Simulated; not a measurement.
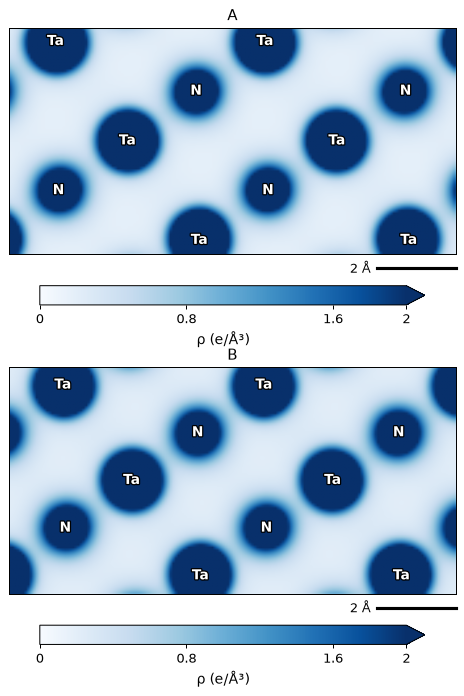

Ta4N3. The valence charge density (pseudo) of two cells that differ in size, on the (001) plane of each (indices in the axes of the calculation cell), at one length scale and on one colour scale; one has 10.5 and the other 12.0 Å³ an atom.

Space group I4/mmm; a cell that goes back to a database of computed crystals (as listed there, or changed since), not necessarily the ambient phase; computed without spin polarisation.

Theory: DFT PBEsol, scalar-relativistic, plane waves, PAW.

In a PAW calculation such maps are meaningful between the atoms, not at the nuclei.

The larger cell:

```
Ta N
1.0
    -2.20320    2.20320    4.31061
     2.20320   -2.20320    4.31061
     2.20320    2.20320   -4.31061
Ta N
4 3
Direct
  0.00000 0.50000 0.50000
  0.26382 0.26382 0.00000
  0.50000 0.00000 0.50000
  0.73618 0.73618 0.00000
  0.75000 0.25000 0.50000
  0.00000 0.00000 0.00000
  0.25000 0.75000 0.50000
```

The smaller cell: a = 5.105 Å, b = 5.105 Å, c = 5.105 Å, α = 131.14°, β = 131.14°, γ = 71.58°.

Question: Which is the denser cell? Describe the effect of the change.

Answer: Panel B is the smaller cell, by 12 % in volume. From the larger cell to the smaller, one Ta–Ta contact goes from 3.12 to 2.99 Å, and the density at its midpoint from 0.24 to 0.29 e/Å³; Ta–N goes from 2.16 to 2.07 Å, and the density at its midpoint from 0.6 to 0.73 e/Å³; the pressure goes from −10 to 38 GPa.

Wall time of the runs with 7 atoms in the input: PBEsol single point, 29 s; PBEsol fixed-volume relaxation, 75 s. They ran on 2 threads of Arm Neoverse V2. Launch command: `dft run input.yaml --threads 2 --pin off --max-ram 5120MiB --backend cpu --events-out ev --progress --plain --runs-dir out`. Each time covers all that its run computed. The hosts were shared, and the program was a development build.
